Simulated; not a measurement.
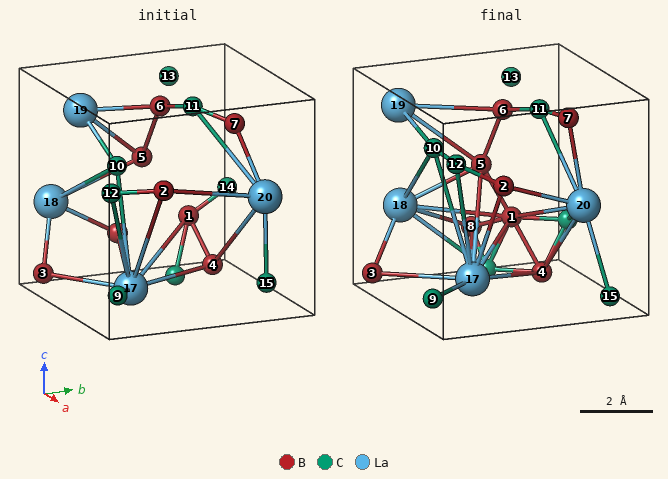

The structure of an amorphous cell of composition LaB2C2 (coarse preliminary run) before (left) and after (right) a relaxation, at one scale.

The picture is a ball-and-stick view of the cell of the calculation, seen slightly off an axis.

Level of theory: DFT PBE, scalar-relativistic, plane waves, PAW.

Input
```yaml
crystal:
  lattice:
    - [6.3101101355, 0.0, 0.0]
    - [0.0, 6.3101101355, 0.0]
    - [0.0, 0.0, 6.3101101355]
  atoms:
    - { symbol: B, position: [0.2573023476, 0.7113623928, 0.303011104] }
    - { symbol: B, position: [0.8936265137, 0.3116197606, 0.6271305778] }
    - { symbol: B, position: [0.1894214733, 0.0338042949, 0.0942910876] }
    - { symbol: B, position: [0.4130254571, 0.759746492, 0.1109755215] }
    - { symbol: B, position: [0.1461786816, 0.5329273479, 0.5669662119] }
    - { symbol: B, position: [0.3209567092, 0.5446329214, 0.8460955528] }
    - { symbol: B, position: [0.6953103905, 0.743513118, 0.8389255677] }
    - { symbol: B, position: [0.0787100186, 0.443439606, 0.2072593164] }
    - { symbol: C, position: [0.8173802373, 0.1207646836, 0.1434135743] }
    - { symbol: C, position: [0.4553076885, 0.2759875911, 0.6337642606] }
    - { symbol: C, position: [0.5471839874, 0.604912158, 0.8960717096] }
    - { symbol: C, position: [0.7654805996, 0.1126039338, 0.6044779346] }
    - { symbol: C, position: [0.0116421794, 0.7225916193, 0.8853517701] }
    - { symbol: C, position: [0.2779300761, 0.8904869704, 0.4205435791] }
    - { symbol: C, position: [0.881892658, 0.8174298037, 0.1404106709] }
    - { symbol: C, position: [0.3350254954, 0.612027641, 0.0574071203] }
    - { symbol: La, position: [0.5466206855, 0.3032755739, 0.087291998] }
    - { symbol: La, position: [0.0690025348, 0.1236123196, 0.3862284371] }
    - { symbol: La, position: [0.1582893749, 0.2286935079, 0.8203257555] }
    - { symbol: La, position: [0.8708667676, 0.8150421727, 0.5371130626] }
basis:
  ecutwfc: 420
kpoints:
  mp_grid: { grid: [1, 1, 1] }
hamiltonian:
  xc: pbe
scf:
  occupations: { method: gaussian, width: 0.1 }
  convergence: { dr2_threshold: 0.0001 }
output:
  forces: true
  stress: false
  eigenvalues: true
relax:
  adjacent_minimum: "off"
  f_tol: 0.3
  max_steps: 10
```

Run as
```bash
dft run input.yaml --threads 8 --pin off --max-ram 14336MiB --backend cpu --events-out ev --progress --plain --runs-dir out
```

Q: Summarise the run.

A: The relaxation stopped without meeting its thresholds, so the last structure isn't shown to be converged. It used up its limit of 10 steps. After 9 geometry steps the energy has fallen by 2006 meV per atom. The largest force component goes from 27 to 2 eV/Å. C14 moves most: 1.09 Å roughly along [1 0 −1]. Largest moves by element: C 1.09 Å, B 0.98 Å, La 0.69 Å. The lattice vectors keep their values. Among the contacts that change: C14–La20 2.714 → 4.095 Å, C14–La20 (another image) 3.843 → 2.702 Å, C12–La18 2.360 → 3.446 Å, C12–La20 2.037 → 3.086 Å. New near contacts form: B3–B4 (2.23 → 1.68 Å), B3–C14 (2.32 → 1.45 Å), B7–C13 (2.02 → 1.49 Å), B8–C16 (2.15 → 1.55 Å). Near contacts open: C14–La20 (2.71 → 4.09 Å). Bond angles that change, for instance: B4–C16–B6 125.0° → 74.2°, B7–C11–La17 134.6° → 89.4°, B4–B1–C14 101.4° → 58.0°.

Limits of the set-up: the periodic images lie only 6.3 Å apart, so the values are limited by the cell's size.

Run time: the PBE relaxation behind this (20 atoms in its input) lasted 5.9 s of wall time on 8 threads of Arm Neoverse V1, with a peak memory of 0.42 GiB. The host was shared, so the time is rough. The program was a development build.
